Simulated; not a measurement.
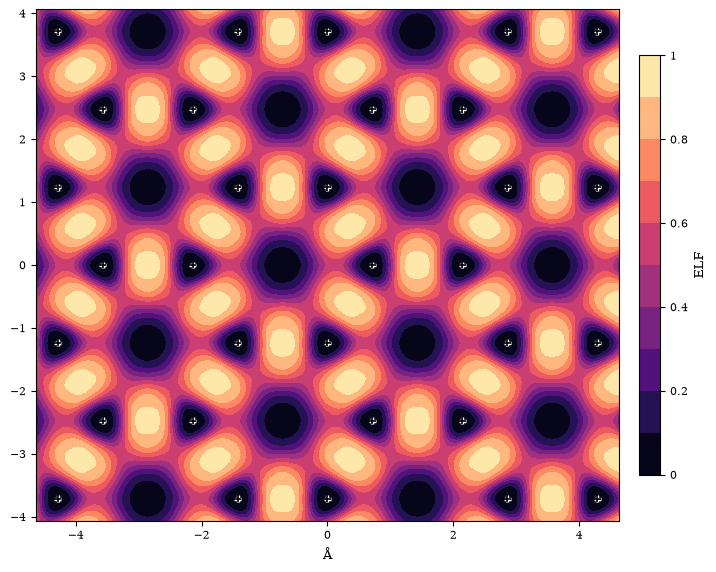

The ELF on a plane through atoms (crosses mark nuclei in the plane).

Computed with Kohn-Sham DFT of a periodic cell, revPBE, built-in PAW.

Candidates:
A. IrO$_{2}$, a = 4.90 Å, b = 4.90 Å, c = 4.90 Å, α = 90.00°, β = 90.00°, γ = 90.00°. Space group Pa-3; a cell that goes back to a database of computed crystals (as listed there, or changed since), not necessarily the ambient phase; computed pressure about 7 GPa in this cell.
B. C, a = 4.29 Å, b = 2.47 Å, c = 5.32 Å, α = 90.00°, β = 105.30°, γ = 90.00°. Space group C2/m; a cell that goes back to a database of computed crystals (as listed there, or changed since), not necessarily the ambient phase.

Question: Which candidate gave the map?

Answer: Candidate B: C on the (001) plane of the conventional cell, which holds C. C–C (1.43 Å): the ELF peaks at about 0.95 between the atoms; localised, covalent bonding.

Wall-clock times: revPBE band structure (12 atoms), 9.8 s on 4 threads of AMD EPYC 7R43 (Zen 3); revPBE cell relaxation (2 atoms), 56 s on 2 threads of Intel Xeon Platinum 8488C (Sapphire Rapids). This isn't a like-for-like benchmark. The hosts were shared with other jobs. The program was a development build.
